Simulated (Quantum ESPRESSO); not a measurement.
System: BaTiO₃ (space group R3m).

Calculation (Quantum ESPRESSO 7.5): plane-wave DFT, no spin polarisation; energies at scaled volumes of the given cell, shape and fractions fixed, counted from the fit's minimum, third-order Birch-Murnaghan fit. All runs: no spin polarisation.

```
       setting        value
        k mesh        7×7×7
   occupations  Fermi–Dirac
smearing width      0.05 eV
   wave cutoff     612.3 eV
density cutoff      4898 eV
```

Settings that differ: PBE: potentials GBRV-1.5-PBE; LDA: potentials GBRV-1.5-LDA; PBEsol: potentials GBRV-1.5-PBEsol.

What does the calculation give for the energy against volume, with one curve for each functional? The cases: PBE; LDA; PBEsol.

The fitted equilibrium volumes, smallest first, are LDA 12.511, PBEsol 12.833, PBE 13.313 Å³/atom. The fitted bulk moduli, smallest first, are PBE 157.1, PBEsol 173.4, LDA 188.2 GPa.

PBE:
| volume (Å³/atom) | energy (meV/atom) |
| --- | --- |
| 12.07 | 68.09 |
| 12.33 | 41.26 |
| 12.58 | 21.74 |
| 12.84 | 8.80 |
| 13.10 | 1.77 |
| 13.35 | 0.06 |
| 13.61 | 3.13 |

LDA:
| volume (Å³/atom) | energy (meV/atom) |
| --- | --- |
| 12.07 | 9.76 |
| 12.33 | 1.65 |
| 12.58 | 0.24 |
| 12.84 | 4.85 |
| 13.10 | 14.82 |
| 13.35 | 29.59 |
| 13.61 | 48.63 |

PBEsol:
| volume (Å³/atom) | energy (meV/atom) |
| --- | --- |
| 12.07 | 27.52 |
| 12.33 | 11.67 |
| 12.58 | 2.73 |
| 12.84 | 0.00 |
| 13.10 | 2.82 |
| 13.35 | 10.62 |
| 13.61 | 22.87 |

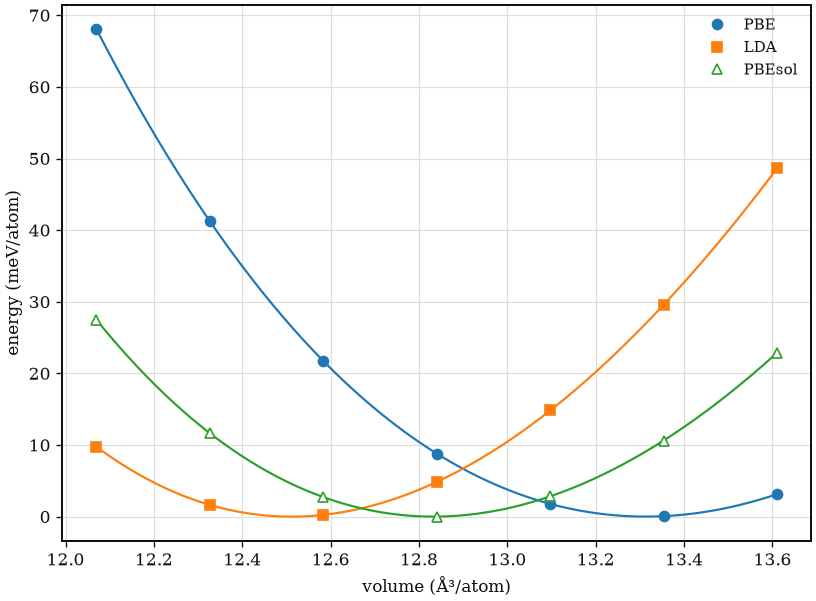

Caveats: the atomic fractions, and in a volume scan the shape, are frozen while scaling, which makes layered, chain and framework solids too stiff.

Wall time of the runs with 5 atoms in the input: PBEsol single point (7 runs), 32 to 47 s each; LDA single point (7 runs), 30 to 61 s each; PBE single point (7 runs), 31 to 55 s each; PBEsol equation of state, 4.4 min; LDA equation of state, 4.8 min; PBE equation of state, 5 min. They ran on 2 MPI ranks of Intel Xeon Platinum 8259CL (Skylake/Cascade Lake). The times give a sense of scale, and aren't a controlled comparison. The hosts were shared with other jobs, which can slow a run.
